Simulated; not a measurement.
Start from this file.

```cif
data_structure
_symmetry_space_group_name_H-M 'P 1'
_symmetry_Int_Tables_number 1
_cell_length_a 3.9600
_cell_length_b 3.9600
_cell_length_c 6.5226
_cell_angle_alpha 90.000
_cell_angle_beta 90.000
_cell_angle_gamma 120.000
_cell_volume 88.58
loop_
_atom_site_label
_atom_site_type_symbol
_atom_site_fract_x
_atom_site_fract_y
_atom_site_fract_z
_atom_site_occupancy
Al1 Al 0.00000 0.00000 0.99720 1
Ga1 Ga 0.66667 0.33333 0.49520 1
As1 As 0.66667 0.33333 0.12217 1
As2 As 0.00000 0.00000 0.62183 1
```

**What would you see if this were drawn?**

Chemical formula AlGaAs₂. The structure has P3m1 (No. 156) symmetry and a primitive hexagonal lattice. It has 4 atoms to the cell (1 Al, 1 Ga, 2 As). The polyhedra are AlAs4 tetrahedra and GaAs4 tetrahedra; they share corners. Al bonds to four As in a tetrahedral arrangement at 2.43 to 2.45 Å. Each Ga has four As in a tetrahedral arrangement at 2.43 Å. As takes two kinds of site: 1c with three Al and one Ga in a tetrahedral arrangement (2.43 Å to Al, 2.43 Å to Ga); 1a with three Ga and one Al in a tetrahedral arrangement (2.43 Å to Ga, 2.45 Å to Al). The bonds build a three-dimensional framework.

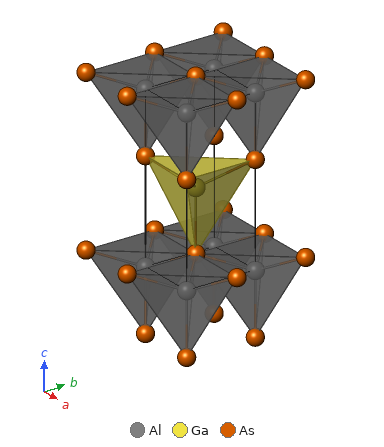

The image is a polyhedral drawing of a crystal, viewed slightly off an axis. The lines enclose the conventional unit cell; boundary atoms appear with their images. Some atoms of the next cells are drawn as well. Colours: aluminium grey, gallium yellow, arsenic orange.

Starting structure: a structure listed in the Materials Project, with elements exchanged, so it need not be a known form of the compound. The final geometry of a relaxation with DFT LDA, scalar-relativistic, plane waves, PAW is shown.

Time and hardware: a run of the LDA cell relaxation behind this (4 atoms in its input) took 58 s of wall time on one thread of Arm Neoverse V2, with a peak memory of 0.42 GiB. Launch command: `dft run input.yaml --threads 1 --pin off --max-ram 2560MiB --backend cpu --events-out ev --progress --plain --runs-dir out`. The host was shared with other jobs. The program was a development build.
